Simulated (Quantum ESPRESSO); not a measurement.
## BaH2: 7 runs along one coordinate

System: BaH2 (P6₃/mmc, 6 atoms in the cell).
Method: Kohn-Sham DFT of a periodic cell, PBEsol, GBRV 1.5 PBEsol, no spin polarisation (Quantum ESPRESSO 7.5).

The 7 runs differ only in the geometry, by an even scaling of the cell at fixed fractional positions. The structure derives from a Materials Project entry.

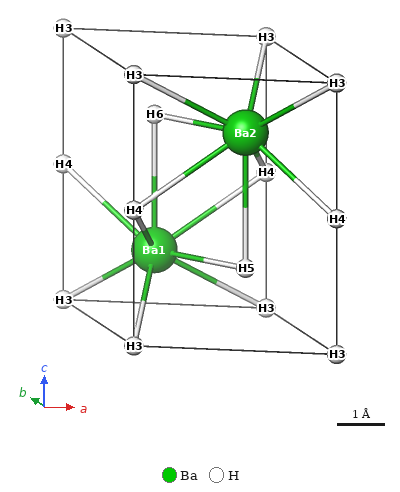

Figure 1. The structure of run 4 (ball-and-stick view of the cell of the calculation, seen slightly off an axis; atoms are numbered from 1 in the order of the input). An atom can appear more than once, as a periodic image.

### Input of run 4
```
&CONTROL
  calculation = 'scf'
  prefix = 'pwscf'
  outdir = './tmp'
  pseudo_dir = './pseudo'
  tstress = .true.
  disk_io = 'nowf'
/
&SYSTEM
  ibrav = 0
  nat = 6
  ntyp = 2
  ecutwfc = 45
  ecutrho = 360
  nbnd = 19
  occupations = 'smearing'
  smearing = 'fd'
  degauss = 0.00367493
/
&ELECTRONS
  conv_thr = 1.2d-09
  electron_maxstep = 120
  mixing_beta = 0.5
/
ATOMIC_SPECIES
Ba   137.3270 ba_pbesol_v1.uspp.F.UPF
H      1.0080 h_pbesol_v1.4.uspp.F.UPF
CELL_PARAMETERS angstrom
   4.4620250523    0.0000000000    0.0000000000
  -2.2310125262    3.8642270477    0.0000000000
   0.0000000000    0.0000000000    6.0552925900
ATOMIC_POSITIONS crystal
Ba     0.3333333333    0.6666666667    0.2500000000
Ba     0.6666666667    0.3333333333    0.7500000000
H      0.0000000000    0.0000000000    0.0000000000
H      0.0000000000    0.0000000000    0.5000000000
H      0.6666666667    0.3333333333    0.2500000000
H      0.3333333333    0.6666666667    0.7500000000
K_POINTS automatic
7 7 5 0 0 0
```

Command:
```bash
OMP_NUM_THREADS=1 mpirun -n 2 pw.x -nk 2 -in pw.in > pw.out
```

Run 2 differs from it as follows:
```diff
-   4.4620250523    0.0000000000    0.0000000000
-  -2.2310125262    3.8642270477    0.0000000000
-   0.0000000000    0.0000000000    6.0552925900
+   4.4017200240    0.0000000000    0.0000000000
+  -2.2008600120    3.8120013612    0.0000000000
+   0.0000000000    0.0000000000    5.9734542796
```

### Results, with one run withheld

```csv
run,volume per atom (Å³),"free energy per atom, from the lowest run given (meV)",pressure (GPa),gap on the mesh (eV)
1,16.357,0.00,−0.02,1.79
2,16.705,?,?,?
3,17.053,3.26,−1.48,1.77
4,17.401,7.11,−2.10,1.75
5,17.749,12.26,−2.67,1.74
6,18.097,18.57,−3.18,1.73
7,18.445,25.95,−3.64,1.72
```

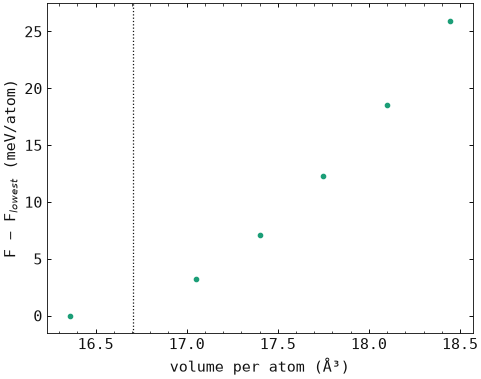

Figure 2. Free energy per atom of the runs given; the dotted line marks run 2.

What should run 2 give?

A cubic polynomial in V^(−2/3) (the Birch–Murnaghan form), fitted to the 6 runs given, misses them by under 0.01 meV per atom. With x = V^(−2/3) − 0.14839 Å⁻², it reads F = 8.3671 − 2470.3 x + 1.8336e+05 x² − 1.5042e+05 x³ (meV per atom). At run 2 it gives 0.84 meV per atom, and the run itself gives 0.84. The slope of the fit gives a pressure −dF/dV of −0.76 GPa there, and the run prints −0.78 GPa. The fit has no minimum inside this range. The gap on the mesh goes, without turning, from 1.79 eV in run 1 to 1.72 eV in run 7; run 2 has 1.78 eV. These are gaps of this functional on this mesh, which can miss the band edges; they aren't the measured gap.

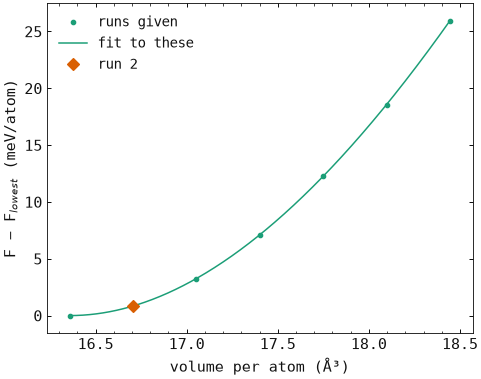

Figure 3. The fit and the withheld run.

### Some lines of the output (run 2)
```
[...]
     unit-cell volume          =     676.3907 (a.u.)^3
     number of k points=    24  Fermi-Dirac smearing, width (Ry)=  0.0037
     total energy              =    -145.14130964 Ry
     total energy              =    -145.16943287 Ry
     total energy              =    -145.17180463 Ry
     total energy              =    -145.17192898 Ry
     total energy              =    -145.17194046 Ry
     total energy              =    -145.17194112 Ry
     total energy              =    -145.17194114 Ry
     the Fermi energy is     7.4068 ev
!    total energy              =    -145.17194114 Ry
     The total energy is F=E-TS. E is the sum of the following terms:
     Computing stress (Cartesian axis) and pressure
          total   stress  (Ry/bohr**3)                   (kbar)     P=       -7.83
```

Notes on the run: negative rho.

Time and hardware: 7 timed runs behind this (PBEsol single point; inputs of 6 atoms) took 21 to 35 s of wall time each (median 27 s), on 2 MPI ranks of Intel Xeon at 2.7 GHz. The hosts were shared with other jobs.
